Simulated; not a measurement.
Al2O3

Input file:

```
crystal:
  lattice:
    - [3.0285411957, 0.0, 0.0]
    - [-1.5142705979, 2.497898678, 0.0]
    - [0.0, 0.0, 9.33675446]
  atoms:
    - { symbol: Al, position: [0.0, 0.0, 0.14999233] }
    - { symbol: Al, position: [0.0, 0.0, 0.85000767] }
    - { symbol: O, position: [0.3333333333, 0.6666666667, 0.22231692] }
    - { symbol: O, position: [0.6666666667, 0.3333333333, 0.0] }
    - { symbol: O, position: [0.3333333333, 0.6666666667, 0.77768308] }
basis:
  ecutwfc: 420
kpoints:
  mp_grid: { grid: [12, 12, 4] }
hamiltonian:
  xc: lda
scf:
  occupations: { method: gaussian, width: 0.05 }
output:
  forces: true
  stress: true
  eigenvalues: true
  write_density: true
  write_potential: true
  elf: true
  volumetric_format: npy
```

Command:

```sh
dft run input.yaml --threads 1 --pin off --max-ram 2560MiB --backend cpu --events-out ev --progress --plain --runs-dir out
```

Below, planes, directions and counts refer to the conventional cell (a = 9.34 Å, b = 3.03 Å, c = 5.00 Å, α = 90.00°, β = 90.00°, γ = 90.00°).

Space group Amm2; a structure from a database of computed crystals, not necessarily the ambient phase; changed on purpose from its base cell (strain +0.0500 x Voigt [1, 0, 0, 0, 0, 0], atoms carried along); not relaxed (largest force 1.0 eV/Å); computed pressure about −13 GPa in this cell.

These are results of DFT LDA, scalar-relativistic, plane waves, PAW, not measurements.

> What will maps of the valence pseudo-density and electron localisation function show?

Al–O (1.80 Å): ρ at the midpoint is about 0.75 e/Å³; the ELF peaks at about 0.85 in the valence shell of O, 0.7 Å from its nucleus, and is about 0.80 at the midpoint.
Al–O (1.86 Å): ρ at the midpoint is about 0.67 e/Å³; the ELF peaks at about 0.85 in the valence shell of O, 0.7 Å from its nucleus, and is about 0.80 at the midpoint.

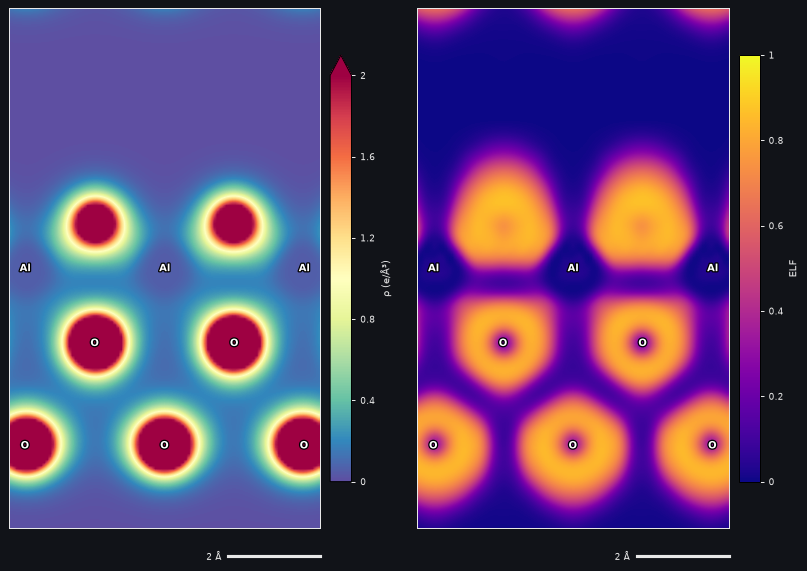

Computed valence pseudo-density and electron localisation function on the (101̄) plane of the conventional cell, in this order. Atoms just off the plane (Al, 0.9 Å away and O, 0.4 Å away) can leave unmarked features too.

Core electrons are frozen (PAW), and the valence fields are smoothed inside the atomic spheres.

The LDA single point behind this (5 atoms in its input) took 41 s (wall time) on one thread of Intel Xeon at 2.5 GHz (Skylake/Cascade Lake), with a peak memory of 0.45 GiB. The host was shared, and the program was a development build.
